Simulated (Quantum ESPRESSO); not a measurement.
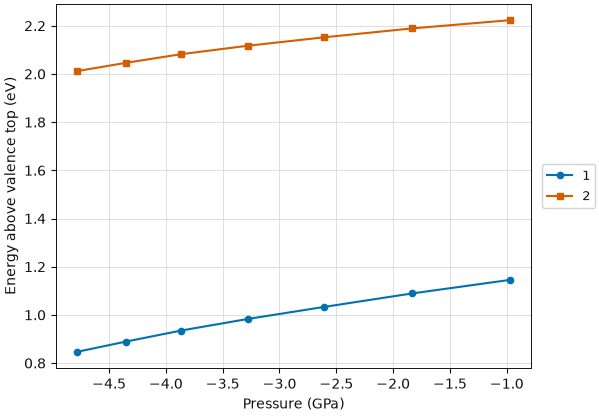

Lowest conduction level at each named k point, counted from the valence-band top at Γ. The curves are numbered.

System: wurtzite CuI, space group P6_3mc, 4 atoms in the cell. The cell is scaled at fixed shape and fractional positions. At 28.51 Å³/atom, a = 4.310 Å, c = 7.090 Å (hexagonal axes). Computed with Quantum ESPRESSO: PBEsol, GBRV 1.5 PBEsol, no spin polarisation, no spin-orbit coupling, 7×7×4 k mesh, 762 eV cutoff, Fermi-Dirac smearing of 0.05 eV.

Question: Which curve belongs to which k point: A and Γ?

Answer: 1 is Γ; 2 is A. Γ rises by 0.29 eV and A rises by 0.21 eV.

Question: Which of these conduction levels is lowest, and does that change?

Answer: The lowest is the one at Γ, over the whole range, so among these points the gap stays direct.

Spin-orbit coupling is left out, which matters for I. LDA, GGA and most meta-GGA functionals understate gaps. The usual form of CuI is zincblende.

Time and hardware: 7 timed runs behind this (PBEsol single point; inputs of 4 atoms) needed 83 s to 1.7 min of wall time each (median 90 s), on 2 MPI ranks of Arm Neoverse V1. Launch command of the longest: `OMP_NUM_THREADS=1 mpirun -n 2 pw.x -nk 2 -in pw.in > pw.out`. The hosts were shared, so the times are rough. The version of Quantum ESPRESSO was 7.5.
